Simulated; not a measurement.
## Two runs on CoSi

System: CoSi (Pm-3m, 2 atoms in the cell).
Method of the first run: DFT PBEsol, scalar-relativistic, plane waves, PAW, spin-polarised.

The structure derives from a Materials Project entry. Text and figures count atoms from 1; the logs count them from 0 in places.

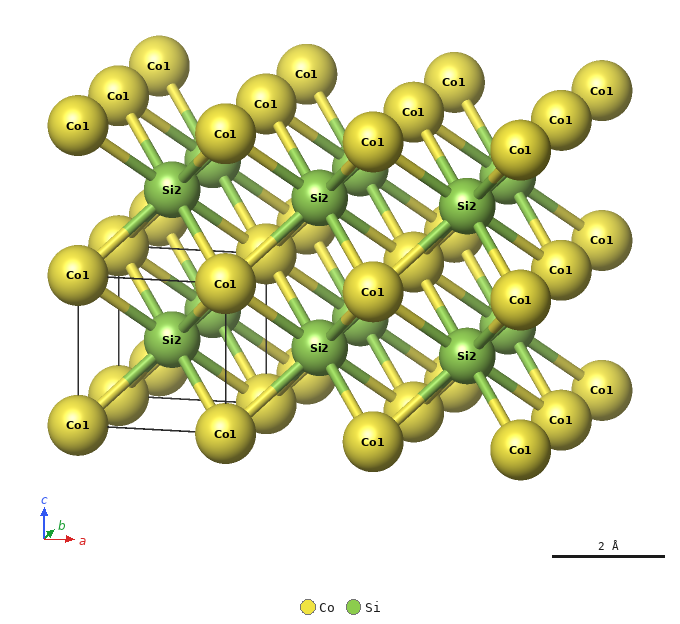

**Figure 1.** The input geometry (ball-and-stick view of the cell of the calculation, repeated 3 × 2 × 2, seen slightly off an axis; atoms are numbered from 1 in the order of the input).

## Input file, the first run
```yaml
crystal:
  lattice:
    - [2.7520624448, 0.0, 0.0]
    - [0.0, 2.7520624448, 0.0]
    - [0.0, 0.0, 2.7520624448]
  atoms:
    - { symbol: Co, position: [0.0, 0.0, 0.0], spin: 0.51 }
    - { symbol: Si, position: [0.5, 0.5, 0.5] }
basis:
  ecutwfc: 420
kpoints:
  mp_grid: { grid: [22, 22, 22] }
hamiltonian:
  xc: pbesol
scf:
  occupations: { method: gaussian, width: 0.15 }
output:
  forces: true
  stress: true
  eigenvalues: true
  populations: true
magnetization:
  spin_polarized: true
```

Command:
```bash
dft run input.yaml --threads 1 --pin off --max-ram 2560MiB --backend cpu --events-out ev --progress --plain --runs-dir out
```

Hardware: 1 thread of Arm Neoverse V2, 24 GiB of memory available, shared host.

## Output, shortened to warnings, some set-up lines, iterations and results (the first run)
```
Basis set: ecut = 420 eV, 437 PW (Γ), exchange–correlation on 40×40×40 points (8 copies of the dense FFT grid, shifted against one another)
Symmetry: 48 space group operations
k-points: 364 of 10648
Initial density: superposition of atomic densities (chi_scale 0.1, normalization cell)
[...]
SCF iter   1: F=—  HF=-5714.536278 eV  |F-HF|=—  |Δ(HF+E_count)|=         —  Δρ=1.16e-1 (↑2.47e-2 ↓1.16e-1)  dr2=2.10e0  dr2_m=5.00e-1  M=0.851 μB ∫|m|=0.901 μB  β_m=0.30  …
SCF iter   2: F=—  HF=-5713.624471 eV  |F-HF|=—  |Δ(HF+E_count)|=   9.12e-1  Δρ=3.30e-2 (↑3.30e-2 ↓2.51e-2)  dr2=2.01e-1  dr2_m=1.16e-1  M=0.739 μB ∫|m|=0.788 μB  β_m=0.32  …
SCF iter   3: F=—  HF=-5714.408831 eV  |F-HF|=—  |Δ(HF+E_count)|=   7.84e-1  Δρ=1.94e-2 (↑1.94e-2 ↓1.31e-2)  dr2=1.00e-1  dr2_m=3.08e-2  M=0.703 μB ∫|m|=0.747 μB  β_m=0.56  …
SCF iter   4: F=—  HF=-5715.369800 eV  |F-HF|=—  |Δ(HF+E_count)|=   9.61e-1  Δρ=2.68e-2 (↑6.51e-3 ↓2.68e-2)  dr2=1.76e-1  dr2_m=2.17e-2  M=0.579 μB ∫|m|=0.617 μB  β_m=0.78  …
SCF iter   5: F=—  HF=-5715.525454 eV  |F-HF|=—  |Δ(HF+E_count)|=   1.56e-1  Δρ=8.05e-3 (↑1.46e-3 ↓8.05e-3)  dr2=1.36e-2  dr2_m=2.29e-3  M=0.504 μB ∫|m|=0.531 μB  β_m=0.89  …
SCF iter   6: F=—  HF=-5715.537473 eV  |F-HF|=—  |Δ(HF+E_count)|=   1.20e-2  Δρ=3.91e-3 (↑1.00e-3 ↓3.91e-3)  dr2=2.11e-3  dr2_m=1.06e-3  M=0.492 μB ∫|m|=0.518 μB  β_m=0.94  …
SCF iter   7: F=—  HF=-5715.538569 eV  |F-HF|=—  |Δ(HF+E_count)|=   1.10e-3  Δρ=8.60e-4 (↑8.60e-4 ↓4.70e-4)  dr2=3.16e-4  dr2_m=8.68e-6  M=0.475 μB ∫|m|=0.499 μB  β_m=0.97  …
SCF iter   8: F=—  HF=-5715.538692 eV  |F-HF|=—  |Δ(HF+E_count)|=   1.22e-4  Δρ=1.16e-3 (↑1.48e-4 ↓1.16e-3)  dr2=2.34e-4  dr2_m=6.17e-5  M=0.472 μB ∫|m|=0.496 μB  β_m=0.88  …
SCF iter   9: F=—  HF=-5715.538661 eV  |F-HF|=—  |Δ(HF+E_count)|=   3.02e-5  Δρ=1.37e-4 (↑1.37e-4 ↓9.32e-5)  dr2=5.38e-7  dr2_m=2.49e-6  M=0.473 μB ∫|m|=0.497 μB  β_m=0.78  …
SCF iter  10: F=—  HF=-5715.538663 eV  |F-HF|=—  |Δ(HF+E_count)|=   1.72e-6  Δρ=6.63e-5 (↑6.63e-5 ↓1.19e-5)  dr2=9.23e-7  dr2_m=1.79e-7  M=0.473 μB ∫|m|=0.496 μB  β_m=0.89  …
SCF iter  11: F=—  HF=-5715.538664 eV  |F-HF|=—  |Δ(HF+E_count)|=   7.21e-7  Δρ=1.95e-5 (↑1.95e-5 ↓1.48e-5)  dr2=5.41e-9  dr2_m=5.56e-8  M=0.473 μB ∫|m|=0.496 μB  β_m=0.86  …
SCF iter  12: F=—  HF=-5715.538664 eV  |F-HF|=—  |Δ(HF+E_count)|=   1.30e-8  Δρ=7.60e-6 (↑3.65e-6 ↓7.60e-6)  dr2=2.53e-9  dr2_m=5.97e-9  M=0.473 μB ∫|m|=0.496 μB  β_m=0.93  …
SCF iter  13: F=-5715.538664 eV  HF=-5715.538664 eV  |F-HF|=8.58e-10  |Δ(HF+E_count)|=  7.09e-10  Δρ=1.97e-6 (↑5.02e-7 ↓1.97e-6)  dr2=9.98e-10  dr2_m=1.21e-10  M=0.473 μB …
SCF 1 converged in 13 iterations: F = -5715.538664 eV  dr2 = 9.98e-10
SCF converged after 13 iterations
Magnetization: 0.4730 μB (10.7365 up, 10.2635 down)
Absolute magnetization: 0.4966 μB (∫|ρ↑−ρ↓|, with the PAW one-centre terms)
Spin contamination: 0.0064 ħ² per cell (⟨S²⟩ above its minimum at these occupations)
Per-site moments (μB) at R_I (Å): [(0.47458374146637367, 0.9831343458741376), (0.005565452108794429, 0.9831343458741376)]
Free energy (F): -5715.538664 eV
Harris-Foulkes:  -5715.538664 eV  (|F-HF|=8.58e-10)
Internal energy: -5715.516215 eV  (E = F + TS)
E sigma→0 (E₀):  -5715.527440 eV
Entropy (-TS):   -0.022448 eV (-11.224 meV/atom)
Fermi energy:    17.994337 eV
--- Per-component energies (eV) ---
  E_band       = -218.469529
  E_kinetic    = 505.053375
  E_local      = -3453.117199  (includes V_loc(G=0)·N_el)
  E_nonlocal   = 483.511898
  E_hartree    = 1499.128810
  E_xc         = -216.317873
  E_vxc        = -256.564621  (∫ρ·V_xc dr)
  E_paw        = -1984.711451  (= ΣΔE_a)
  E_vpaw       = -495.613090  (= ΣTr[D̂ρ^β])
  E_aug_tail   = 0.000055  (compensation charges beyond the density's cutoff)
  E_ewald      = -2549.283811
  E_core_change = 0.219980  (= ΣΔE_core)
  E_smearing   = -0.022448  (= −TS)
  E_closure    = -0.000000  (closes the sum)
  Σ components = -5715.538664   (vs F -5715.538664, Δ=0.00e0)
--- Forces (eV/Å), atoms counted from 1 ---
  atom   1  Co    -0.00000000    -0.00000000    -0.00000000
  atom   2  Si     0.00000000    -0.00000000     0.00000000
  max |Σ_I F_I| component: 4.68e-31 eV/Å
--- Stress (GPa, compression-positive) ---
        0.151104      -0.000000       0.000000
        0.000000       0.151104       0.000000
        0.000000       0.000000       0.151104
  P = ⅓ Tr σ = 0.1511 GPa (1.511 kbar)
--- Löwdin populations: 2 sites ---
  site symbol       q [e]    m [muB]
     0     Co     16.6692     0.4507
     1     Si      4.0386     0.0392
  spilling = 0.013918 (of n_electrons = 21.000000)
```

The input of the second run differs as follows (lines with − go, lines with + come):
```diff
-  mp_grid: { grid: [22, 22, 22] }
+  mp_grid: { grid: [24, 23, 25] }
+  max_iter: 60
-  populations: true
```

How does the second run compare with the first run?

The free energy of the second run is 0.05 meV per atom lower, which comes mainly from the change of mesh; a solver setting shouldn't move a converged energy. The SCF takes 12 iterations against 13. The irreducible k-points go from 364 to 2028. On the same kind of shared host the second run took about 4.5 times as long.

## Output, shortened to warnings, some set-up lines, iterations and results (the second run)
```
Warning: crystal.symmetry: narrowed to the stabiliser of the k-point mesh — unitary ops 48 → 8; excluded 40 operations that carry a point of the 24×23×25 mesh (shift [0, 0, 0]) off the mesh (the run samples exactly the mesh kpoints.mp_grid names, as under crystal.symmetry.detect: false, and its converged state has the mesh's symmetry, not the crystal's; ε∞, the Born charges and the force …
Basis set: ecut = 420 eV, 437 PW (Γ), exchange–correlation on 40×40×40 points (8 copies of the dense FFT grid, shifted against one another)
Symmetry: 8 space group operations
k-points: 2028 of 13800
Initial density: superposition of atomic densities (chi_scale 0.1, normalization cell)
[...]
SCF iter   1: F=—  HF=-5714.529312 eV  |F-HF|=—  |Δ(HF+E_count)|=         —  Δρ=1.15e-1 (↑2.50e-2 ↓1.15e-1)  dr2=2.10e0  dr2_m=4.89e-1  M=0.848 μB ∫|m|=0.895 μB  β_m=0.30  …
SCF iter   2: F=—  HF=-5713.626394 eV  |F-HF|=—  |Δ(HF+E_count)|=   9.03e-1  Δρ=3.30e-2 (↑3.30e-2 ↓2.54e-2)  dr2=2.00e-1  dr2_m=1.18e-1  M=0.740 μB ∫|m|=0.789 μB  β_m=0.32  …
SCF iter   3: F=—  HF=-5714.408455 eV  |F-HF|=—  |Δ(HF+E_count)|=   7.82e-1  Δρ=1.95e-2 (↑1.95e-2 ↓1.32e-2)  dr2=9.97e-2  dr2_m=3.19e-2  M=0.704 μB ∫|m|=0.749 μB  β_m=0.56  …
SCF iter   4: F=—  HF=-5715.371071 eV  |F-HF|=—  |Δ(HF+E_count)|=   9.63e-1  Δρ=2.72e-2 (↑6.39e-3 ↓2.72e-2)  dr2=1.78e-1  dr2_m=2.29e-2  M=0.576 μB ∫|m|=0.615 μB  β_m=0.78  …
SCF iter   5: F=—  HF=-5715.522495 eV  |F-HF|=—  |Δ(HF+E_count)|=   1.51e-1  Δρ=9.24e-3 (↑2.29e-3 ↓9.24e-3)  dr2=2.00e-2  dr2_m=2.49e-3  M=0.500 μB ∫|m|=0.528 μB  β_m=0.89  …
SCF iter   6: F=—  HF=-5715.537525 eV  |F-HF|=—  |Δ(HF+E_count)|=   1.50e-2  Δρ=3.66e-3 (↑1.11e-3 ↓3.66e-3)  dr2=1.74e-3  dr2_m=1.01e-3  M=0.486 μB ∫|m|=0.513 μB  β_m=0.94  …
SCF iter   7: F=—  HF=-5715.538741 eV  |F-HF|=—  |Δ(HF+E_count)|=   1.22e-3  Δρ=7.50e-4 (↑7.50e-4 ↓2.03e-4)  dr2=6.49e-5  dr2_m=3.75e-5  M=0.473 μB ∫|m|=0.498 μB  β_m=0.97  …
SCF iter   8: F=—  HF=-5715.538765 eV  |F-HF|=—  |Δ(HF+E_count)|=   2.48e-5  Δρ=9.03e-4 (↑2.10e-4 ↓9.03e-4)  dr2=1.90e-4  dr2_m=2.57e-5  M=0.471 μB ∫|m|=0.496 μB  β_m=0.97  …
SCF iter   9: F=—  HF=-5715.538759 eV  |F-HF|=—  |Δ(HF+E_count)|=   6.17e-6  Δρ=3.15e-4 (↑5.39e-5 ↓3.15e-4)  dr2=2.04e-5  dr2_m=3.68e-6  M=0.470 μB ∫|m|=0.494 μB  β_m=0.93  …
SCF iter  10: F=—  HF=-5715.538759 eV  |F-HF|=—  |Δ(HF+E_count)|=   7.22e-8  Δρ=4.57e-5 (↑6.90e-6 ↓4.57e-5)  dr2=3.94e-7  dr2_m=8.31e-8  M=0.471 μB ∫|m|=0.495 μB  β_m=0.96  …
SCF iter  11: F=—  HF=-5715.538759 eV  |F-HF|=—  |Δ(HF+E_count)|=   7.31e-9  Δρ=8.54e-6 (↑8.54e-6 ↓6.07e-6)  dr2=9.22e-10  dr2_m=1.01e-8  M=0.471 μB ∫|m|=0.495 μB  β_m=0.97  …
SCF iter  12: F=-5715.538759 eV  HF=-5715.538759 eV  |F-HF|=2.45e-9  |Δ(HF+E_count)|=  3.38e-10  Δρ=2.72e-6 (↑1.38e-6 ↓2.72e-6)  dr2=2.76e-9  dr2_m=9.99e-11  M=0.471 μB …
SCF 1 converged in 12 iterations: F = -5715.538759 eV  dr2 = 2.76e-9
SCF converged after 12 iterations
Magnetization: 0.4707 μB (10.7353 up, 10.2647 down)
Absolute magnetization: 0.4950 μB (∫|ρ↑−ρ↓|, with the PAW one-centre terms)
Spin contamination: 0.0064 ħ² per cell (⟨S²⟩ above its minimum at these occupations)
Per-site moments (μB) at R_I (Å): [(0.47303145893088994, 0.9831343458741376), (0.005300358104776699, 0.9831343458741376)]
Free energy (F): -5715.538759 eV
Harris-Foulkes:  -5715.538759 eV  (|F-HF|=2.45e-9)
Internal energy: -5715.516564 eV  (E = F + TS)
E sigma→0 (E₀):  -5715.527662 eV
Entropy (-TS):   -0.022195 eV (-11.098 meV/atom)
Fermi energy:    17.993893 eV
--- Per-component energies (eV) ---
  E_band       = -218.467439
  E_kinetic    = 505.054325
  E_local      = -3453.130109  (includes V_loc(G=0)·N_el)
  E_nonlocal   = 483.515531
  E_hartree    = 1499.138840
  E_xc         = -216.317931
  E_vxc        = -256.564623  (∫ρ·V_xc dr)
  E_paw        = -1984.713444  (= ΣΔE_a)
  E_vpaw       = -495.616259  (= ΣTr[D̂ρ^β])
  E_aug_tail   = 0.000055  (compensation charges beyond the density's cutoff)
  E_ewald      = -2549.283811
  E_core_change = 0.219980  (= ΣΔE_core)
  E_smearing   = -0.022195  (= −TS)
  E_closure    = 0.000000  (closes the sum)
  Σ components = -5715.538759   (vs F -5715.538759, Δ=0.00e0)
--- Forces (eV/Å), atoms counted from 1 ---
  atom   1  Co     0.00000000     0.00000000     0.00000000
  atom   2  Si     0.00000000     0.00000000     0.00000000
  max |Σ_I F_I| component: 0.00e0 eV/Å
--- Stress (GPa, compression-positive) ---
        0.155458       0.000000       0.000000
        0.000000       0.142413       0.000000
        0.000000       0.000000       0.157687
  P = ⅓ Tr σ = 0.1519 GPa (1.519 kbar)
```

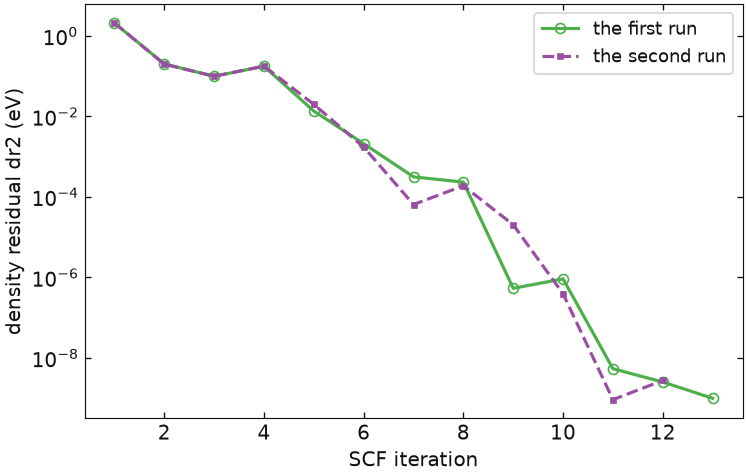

**Figure 2.** Convergence of the two runs: density residual dr2 against the SCF iteration. The first run takes 13 iterations in all, and the second run takes 12.

## The two runs side by side

```tsv
quantity	the first run	the second run
outcome	converged	converged
free energy per atom (eV)	−2857.7693	−2857.7694
energy per atom, smearing taken to zero (eV)	−2857.7637	−2857.7638
gap on the mesh (eV)	0.00	0.00
net moment of the cell (μB)	0.47	0.47
absolute moment of the cell (μB)	0.50	0.49
pressure (GPa)	0.15	0.15
largest force (eV/Å)	0.000	0.000
SCF iterations	13	12
irreducible k-points	364	2028
plane waves at Γ	437	437
wall time (shared host)	23 s	1.7 min
```

For the second run: A setting was made wrong on purpose: a mesh that breaks the symmetry (`kpoints.mp_grid.grid`). It hardly changed the energy here: the run converged to that of the sound run within 1 meV per atom. Warnings: the k-point mesh lowers the symmetry that the run can use.
